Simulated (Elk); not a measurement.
## InTe: band-structure calculation (part 2 of 2)

InTe (2 atoms in the cell); DFT, PBEsol, all-electron APW+lo, Dirac cores, scalar-relativistic bands with second-variational spin-orbit coupling (Elk 11.2.3 (patched build)); R·Gmax 7.5, 9×9×9 k-mesh. The structure derives from an entry of the Crystallography Open Database.

Geometry of the input (Å; fractional positions):
```
3.6100  0.0000  0.0000
0.0000  3.6100  0.0000
0.0000  0.0000  3.6100
In 0.0000  0.0000  0.0000
Te 0.5000  0.5000  0.5000
```

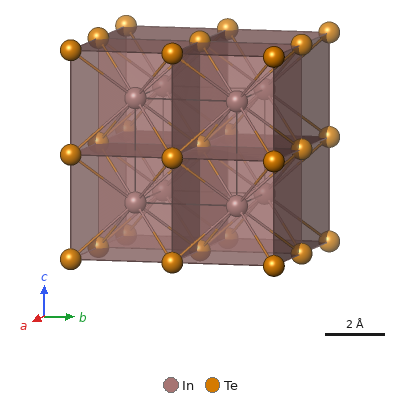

*The structure (polyhedral view of the cell of the calculation, seen slightly off an axis; polyhedra are completed across the faces of the cell).*

### INFO.OUT, continued
```
Energies :
 Fermi                       :     0.28590253454842
 sum of occupied eigenvalues :     -7660.5635768255
 electron kinetic            :      13361.992248488
 core electron kinetic       :      12982.799321762
 Coulomb                     :     -25705.941211956
 Coulomb potential           :     -20587.771488891
 nuclear-nuclear             :     -1361.1338884658
 electron-nuclear            :     -28133.520660426
 Hartree                     :      3788.7133369360
 Madelung                    :     -15412.055467510
 xc potential                :     -434.78433640939
 xc effective B-field        :    -0.12967702485003E-07
 external B-field            :      0.0000000000000
 exchange                    :     -324.48984016982
 correlation                 :     -6.1879918134110
 electron entropic           :    -0.33983734625583E-03
 total energy                :     -12674.627135288
 (external B-field energy excluded from total)

Charges :
 core                        :    66.00000000
 valence                     :    35.00000000
 interstitial                :    2.633715843
 muffin-tins (core leakage)
  species : 1 (In)
   atom 1                    :    47.78238220     (  0.4121002804E-04)
  species : 2 (Te)
   atom 1                    :    50.58390196     (  0.1321398131E-03)
 total in muffin-tins        :    98.36628416
 total calculated charge     :    100.9997738
 total charge                :    101.0000000
 error                       :   0.2261677859E-03

Moments :
 interstitial                :   0.2385444308E-23 -0.8837884369E-22 -0.4164801086E-22
 muffin-tins
  species : 1 (In)
   atom 1                    :   0.7848379099E-22 -0.6057968875E-22  0.6294580461E-21
  species : 2 (Te)
   atom 1                    :  -0.3364445335E-21  0.8137073545E-23 -0.2395932741E-21
 total in muffin-tins        :  -0.2579607425E-21 -0.5244261520E-22  0.3898647721E-21
 total moment                :  -0.2555752982E-21 -0.1408214589E-21  0.3482167612E-21

RMS change in Kohn-Sham potential (target) :   0.5795892091E-08 (  0.1000000000E-05)
Absolute change in total energy (target)   :   0.6523614502E-05 (  0.1000000000E-04)

Convergence targets achieved

┌──────────────────┐
│ Loop number : 17 │
└──────────────────┘

Energies :
 Fermi                       :     0.28590254185021
 sum of occupied eigenvalues :     -7660.5635763135
 electron kinetic            :      13361.992248969
 core electron kinetic       :      12982.799322264
 Coulomb                     :     -25705.941212021
 Coulomb potential           :     -20587.771488867
 nuclear-nuclear             :     -1361.1338884658
 electron-nuclear            :     -28133.520660550
 Hartree                     :      3788.7133369943
 Madelung                    :     -15412.055467588
 xc potential                :     -434.78433640232
 xc effective B-field        :    -0.12967702205298E-07
 external B-field            :      0.0000000000000
 exchange                    :     -324.48984017344
 correlation                 :     -6.1879918130018
 electron entropic           :    -0.33983735290332E-03
 total energy                :     -12674.627134876
 (external B-field energy excluded from total)

Charges :
 core                        :    66.00000000
 valence                     :    35.00000000
 interstitial                :    2.633715821
 muffin-tins (core leakage)
  species : 1 (In)
   atom 1                    :    47.78238221     (  0.4121002881E-04)
  species : 2 (Te)
   atom 1                    :    50.58390197     (  0.1321398139E-03)
 total in muffin-tins        :    98.36628418
 total calculated charge     :    100.9997738
 total charge                :    101.0000000
 error                       :   0.2261677555E-03

Moments :
 interstitial                :  -0.5886651373E-23  0.2060891661E-22  0.5157619612E-22
 muffin-tins
  species : 1 (In)
   atom 1                    :  -0.1080092591E-21 -0.4791295555E-22 -0.6399978310E-22
  species : 2 (Te)
   atom 1                    :  -0.3784062755E-22 -0.1785930737E-21  0.8733261033E-22
 total in muffin-tins        :  -0.1458498866E-21 -0.2265060293E-21  0.2333282723E-22
 total moment                :  -0.1517365380E-21 -0.2058971126E-21  0.7490902335E-22

┌──────────────────────────────┐
│ Self-consistent loop stopped │
└──────────────────────────────┘

Warning : core states of species 2 leak from the muffin-tin :   0.1321398139E-03

Wrote STATE.OUT
```

### File EVALCORE.OUT
```
Species :    1 (In), atom :    1
 n =  1, l =  0, k =  1 :   -1018.348919
 n =  2, l =  0, k =  1 :   -152.0791129
 n =  2, l =  1, k =  1 :   -141.8145618
 n =  2, l =  1, k =  2 :   -134.0708808
 n =  3, l =  0, k =  1 :   -28.49939475
 n =  3, l =  1, k =  1 :   -24.35682290
 n =  3, l =  1, k =  2 :   -22.95803876
 n =  3, l =  2, k =  2 :   -15.62509795
 n =  3, l =  2, k =  3 :   -15.33836924
 n =  4, l =  0, k =  1 :   -3.953484849

Species :    2 (Te), atom :    1
 n =  1, l =  0, k =  1 :   -1160.495447
 n =  2, l =  0, k =  1 :   -177.5305456
 n =  2, l =  1, k =  1 :   -166.3248124
 n =  2, l =  1, k =  2 :   -156.2450828
 n =  3, l =  0, k =  1 :   -34.95631896
 n =  3, l =  1, k =  1 :   -30.34865906
 n =  3, l =  1, k =  2 :   -28.47015629
 n =  3, l =  2, k =  2 :   -20.33627396
 n =  3, l =  2, k =  3 :   -19.94328859
 n =  4, l =  0, k =  1 :   -5.571259902
 n =  4, l =  1, k =  1 :   -3.987547476
 n =  4, l =  1, k =  2 :   -3.629674094
```

### File EFG.OUT
```
(electric field gradient tensor is in Cartesian coordinates)


Species :    1 (In), atom :    1

 EFG tensor :
  0.1126105853E-16 -0.3728984905E-17  0.7070749048E-16
 -0.3728984905E-17 -0.4226522785E-17 -0.1419302380E-16
  0.7070749048E-16 -0.1419302380E-16 -0.7034535744E-17
 trace :   0.1124743088E-30
 eigenvalues :
 -0.7021825367E-16 -0.5065789674E-17  0.7528404334E-16


Species :    2 (Te), atom :    1

 EFG tensor :
 -0.3056743243E-16  0.5763813186E-16 -0.1080690430E-15
  0.5763813186E-16  0.2128350513E-16 -0.7882076275E-16
 -0.1080690430E-15 -0.7882076275E-16  0.9283927294E-17
 trace :  -0.6933347800E-31
 eigenvalues :
 -0.1209119368E-15 -0.4435713196E-16  0.1652690687E-15
```

### File LINENGY.OUT
```
Species : 1 (In), atom : 1
 APW functions :
  l = 0, energy derivative = 0 :   0.1500000000
  l = 1, energy derivative = 0 :   0.1500000000
  l = 2, energy derivative = 0 :   0.1500000000
  l = 3, energy derivative = 0 :   0.1500000000
  l = 4, energy derivative = 0 :   0.1500000000
  l = 5, energy derivative = 0 :   0.1500000000
  l = 6, energy derivative = 0 :   0.1500000000
  l = 7, energy derivative = 0 :   0.1500000000
  l = 8, energy derivative = 0 :   0.1500000000
 local-orbital functions :
  l.o. = 1, l = 0, energy derivative = 0 :   0.1500000000
  l.o. = 1, l = 0, energy derivative = 1 :   0.1500000000
  l.o. = 2, l = 1, energy derivative = 0 :   0.1500000000
  l.o. = 2, l = 1, energy derivative = 1 :   0.1500000000
  l.o. = 3, l = 2, energy derivative = 0 :   0.1500000000
  l.o. = 3, l = 2, energy derivative = 1 :   0.1500000000
  l.o. = 4, l = 1, energy derivative = 0 :   0.1500000000
  l.o. = 4, l = 1, energy derivative = 0 :   -2.429025052
  l.o. = 5, l = 2, energy derivative = 0 :   0.1500000000
  l.o. = 5, l = 2, energy derivative = 0 :  -0.2461090415

Species : 2 (Te), atom : 1
 APW functions :
  l = 0, energy derivative = 0 :   0.1500000000
  l = 1, energy derivative = 0 :   0.1500000000
  l = 2, energy derivative = 0 :   0.1500000000
  l = 3, energy derivative = 0 :   0.1500000000
  l = 4, energy derivative = 0 :   0.1500000000
  l = 5, energy derivative = 0 :   0.1500000000
  l = 6, energy derivative = 0 :   0.1500000000
  l = 7, energy derivative = 0 :   0.1500000000
  l = 8, energy derivative = 0 :   0.1500000000
 local-orbital functions :
  l.o. = 1, l = 0, energy derivative = 0 :   0.1500000000
  l.o. = 1, l = 0, energy derivative = 1 :   0.1500000000
  l.o. = 2, l = 1, energy derivative = 0 :   0.1500000000
  l.o. = 2, l = 1, energy derivative = 1 :   0.1500000000
  l.o. = 3, l = 2, energy derivative = 0 :   0.1500000000
  l.o. = 3, l = 2, energy derivative = 1 :   0.1500000000
  l.o. = 4, l = 2, energy derivative = 0 :   0.1500000000
  l.o. = 4, l = 2, energy derivative = 0 :   -1.072044562
  l.o. = 5, l = 0, energy derivative = 0 :   0.1500000000
  l.o. = 5, l = 0, energy derivative = 0 :  -0.2475689801E-01
```

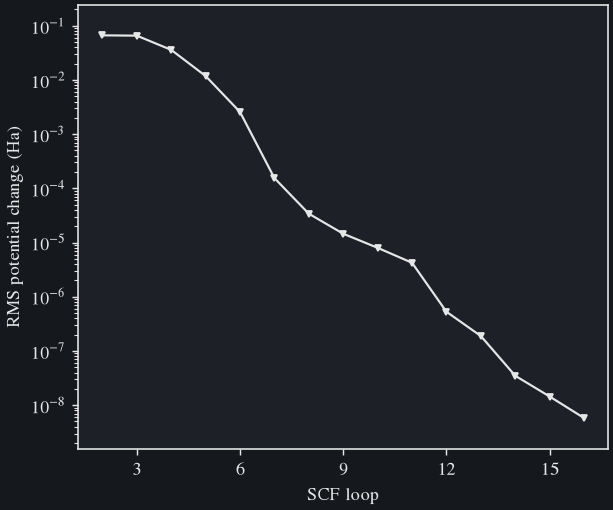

*Convergence of the self-consistent field: RMS potential change against the SCF loop.*

The residual falls at every step.

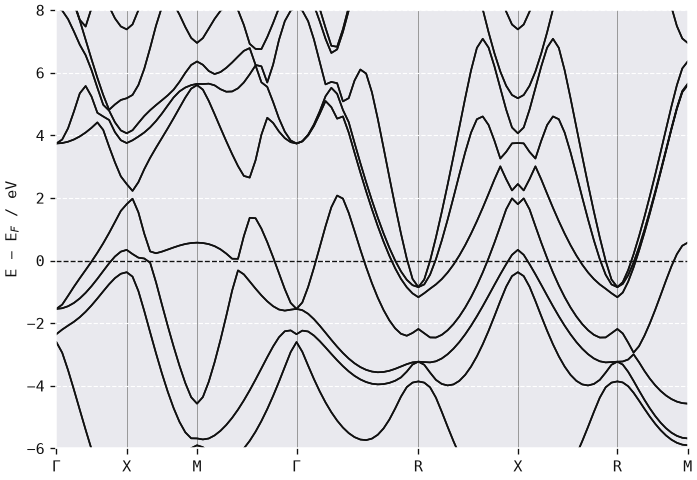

*Band structure along Γ–X–M–Γ–R–X–R–M, with energies from the Fermi level.*

Bands cross the Fermi level: a metal at this level of theory.

### Results in brief

- outcome: converged
- space group (tolerance 0.01 Å): Pm-3m (221)
- total energy: −12674.627135 hartree
- Fermi energy: 0.285903 hartree
- electronic character: metal
- wall time: 1.7 min
- peak memory: 0.08 GiB

### Remarks

The program warns: spin-orbit splittings by the second variation are low, by 9 per cent in xenon's p shell and 22 in radon's: local-orbitals by j (lorbdm 7 and 8, zora) mend levels alone; core states of species 2 leak from the muffin-tin.

Hardware: one thread of Arm Neoverse N1. The host was shared with other jobs.
